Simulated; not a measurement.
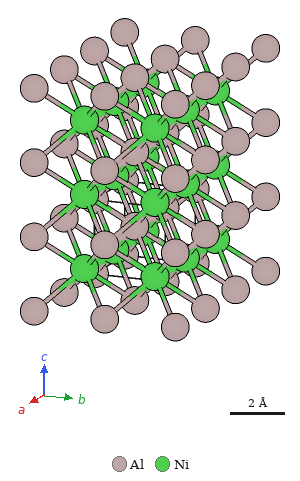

A crystal of AlNi (P4/mmm): the cell is strained equally along x and y and separately along z, with the atoms kept at their fractional coordinates. x, y and z are the Cartesian axes of the input. The picture shows the reference cell. Style: ball-and-stick. Shown: the cell of the calculation, repeated 3 × 2 × 3 with one cell outlined, slightly off an axis.

Computed with DFT PBEsol, scalar-relativistic, plane waves, PAW. (plane-wave cutoff 420 eV; k-point mesh 20 × 20 × 20; occupations gaussian; smearing width 0.15 eV; no spin polarisation). Energies (free energies at the smearing named) are counted from the relaxed crystal.

Input file:
```yaml
crystal:
  lattice:
    - [2.0213280871, -2.0213497883, 0.0]
    - [2.0213280871, 2.0213497883, 0.0]
    - [0.0, 0.0, 2.8694088109]
  atoms:
    - { symbol: Al, position: [0.0, 0.0, 0.0] }
    - { symbol: Ni, position: [0.5, 0.5, 0.5] }
basis:
  ecutwfc: 420
kpoints:
  mp_grid: { grid: [20, 20, 20] }
hamiltonian:
  xc: pbesol
scf:
  occupations: { method: gaussian, width: 0.15 }
output:
  forces: true
  stress: true
  eigenvalues: true
```

Run as
```bash
dft run input.yaml --threads 2 --pin off --max-ram 5120MiB --backend cpu --events-out ev --progress --plain --runs-dir out
```

**Predict the energy profile on a grid with rows −0.030, −0.015, 0.000, 0.015, 0.030 and columns −0.030, −0.015, 0.000, 0.015, 0.030 (strain along x and y; strain along z).**

Rows: strain along x and y; columns: strain along z; values in meV/atom.

```csv
,−0.030,−0.015,0.000,0.015,0.030
−0.030,56.9,39.7,27.0,18.3,13.3
−0.015,24.8,13.5,6.6,3.5,3.9
0.000,7.5,1.7,0.0,2.0,7.2
0.015,3.5,2.6,5.7,12.1,21.7
0.030,11.4,14.9,22.2,32.8,46.4
```

In pairs of (strain along x and y; strain along z): the lowest computed point lies at (0.000, 0.000) (0.0 meV/atom), the highest at (−0.030, −0.030) (56.9 meV/atom). The valley is tilted: raising the in-plane strain is made harder by raising the strain along z. Over the ranges scanned the energy rises more along the first axis, the in-plane strain. The pressure runs from −12.6 GPa at (0.030, 0.030) to 19.3 GPa at (−0.030, −0.030).

As a map, interpolated between the computed points (dots):

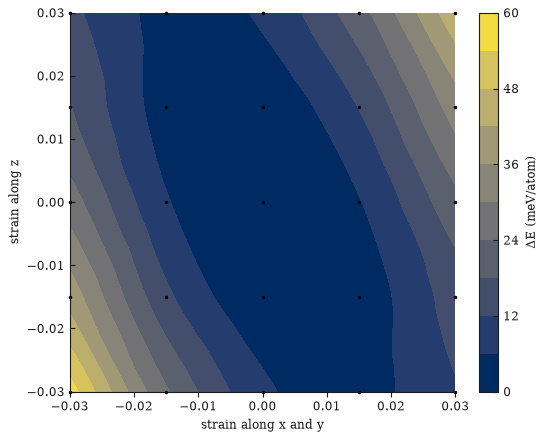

Limits of the set-up: an element that often carries a moment was run without spin polarisation.

Timing: 24 of the runs behind this (PBEsol single point; inputs of 2 atoms) took 7.5 to 11 s of wall time each (median 8.1 s), on 2 threads of Arm Neoverse V2. The hosts were shared, so the times are rough. The program was a development build.
